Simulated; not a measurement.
System: Te₂Pt, space group P-3m1 (No. 164).

Starting cell:
```
Te Pt
1.0
     4.04759    0.00000    0.00000
    -2.02380    3.50532    0.00000
     0.00000    0.00000    5.52837
Te Pt
2 1
Direct
  0.33333 0.66667 0.24679
  0.66667 0.33333 0.75321
  0.00000 0.00000 0.00000
```

Input of one of the runs behind the figure:
```
crystal:
  lattice:
    - [4.0743996295, 0.0, 0.0]
    - [-2.0371998148, 3.5285335844, 0.0]
    - [0.0, 0.0, 5.5649854499]
  atoms:
    - { symbol: Te, position: [0.3333333333, 0.6666666667, 0.246792164] }
    - { symbol: Te, position: [0.6666666667, 0.3333333333, 0.753207836] }
    - { symbol: Pt, position: [0.0, 0.0, 0.0] }
basis:
  ecutwfc: 500
  ecutrho_ratio: 4
kpoints:
  mp_grid: { grid: [10, 10, 6] }
hamiltonian:
  xc: r2scan
scf:
  occupations: { method: gaussian, width: 0.05 }
output:
  forces: true
  stress: true
  eigenvalues: true
relax:
  f_tol: 0.01
  max_steps: 40
  cell: { stress_tol: 0.1, fix: [volume] }
```

Run as:
```bash
dft run input.yaml --threads 4 --pin off --max-ram 7168MiB --backend cpu --events-out ev --progress --plain --runs-dir out
```

How it was computed, with an electronic-structure code: plane-wave density functional theory, PAW datasets, Gaussian smearing 0.05 eV: equation of state, the given cell scaled in volume with shape and atoms relaxed at each volume (as far as symmetry leaves them free). Level: r2SCAN, no spin polarisation.

- PAW set: soft_2
- wave cutoff: 500 eV
- k mesh: 10×10×6
- symmetry use: detected

V(given) is 26.15 Å³/atom.

Predict the energy above the given cell and pressure against V/V(given). The V/V(given) takes the values 0.96, 0.98, 1.00, 1.02, 1.04, 1.07.

The energy above the given cell is 3.53 meV/atom at V/V(given) 0.96 and 6.00 meV/atom at 1.07; the lowest computed point is at V/V(given) 1.00 (0.00 meV/atom), and no other minimum shows among the points. The pressure falls from 1.119 GPa at V/V(given) 0.96 to −0.745 GPa at 1.07, and changes sign near 1.00. The solid is metallic at every point.

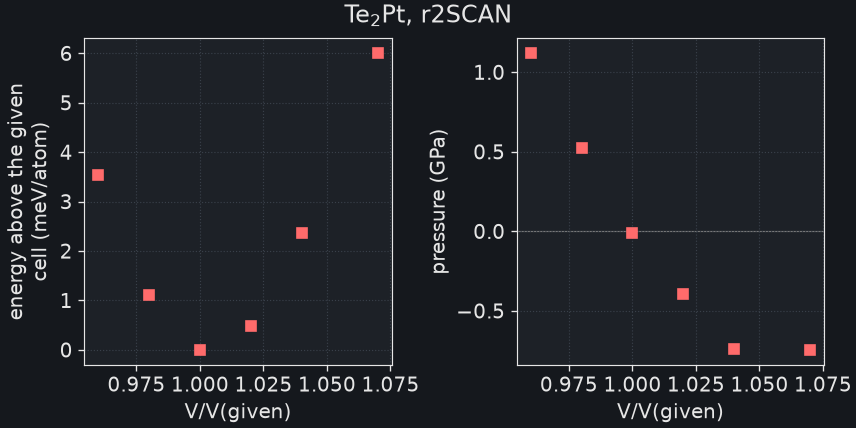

Keep in mind: no fit given, since scatter or the place of the minimum failed its tests.

Wall time of the runs with 3 atoms in the input, where recorded: r2SCAN fixed-volume relaxation (5 runs), 7.5 to 10 s each; r2SCAN single point, 9.3 s. They ran on 4 threads of AMD EPYC 9R45 (Zen 5). Each time covers all that its run computed. The hosts were shared with other jobs. The program was a development build.
